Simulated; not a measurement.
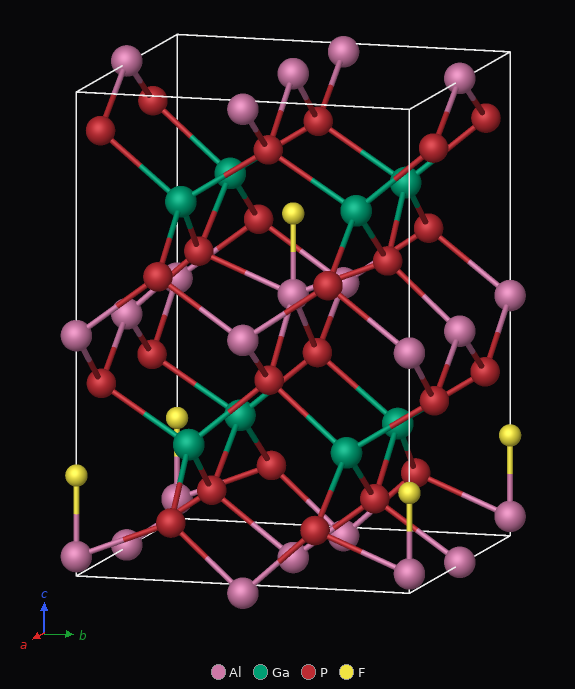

Ball-and-stick representation of a periodic structure, projected slightly off an axis. Thin lines show the conventional unit cell, with boundary atoms drawn in all their periodic places.

Pairs joined by sticks: Al–F up to 2.31 Å, Al–P up to 2.96 Å, Ga–P up to 2.98 Å (cut-off distances).

The composition is Al4Ga4P8F.

Question: What lies around P?

Answer: Each P has two Al and two Ga in a distorted tetrahedral arrangement.

Question: How is Ga coordinated?

Answer: Each Ga has four P in a tetrahedral arrangement.

Question: What is the topology of the bonding, in broad terms?

Answer: The bonds build a three-dimensional framework.

Source of the structure: a structure listed in the Materials Project, repeated into a supercell with a point defect put in. Later steps of the study changed the cell or its atoms. The program was used for an electronic-structure calculation on it.

Run time: a run of the PBE path search behind this (17 atoms in its input) took 5.1 min on 4 threads of Arm Neoverse V1, with a peak memory of 2.2 GiB. The host was shared, so the time is rough. The program was a development build.
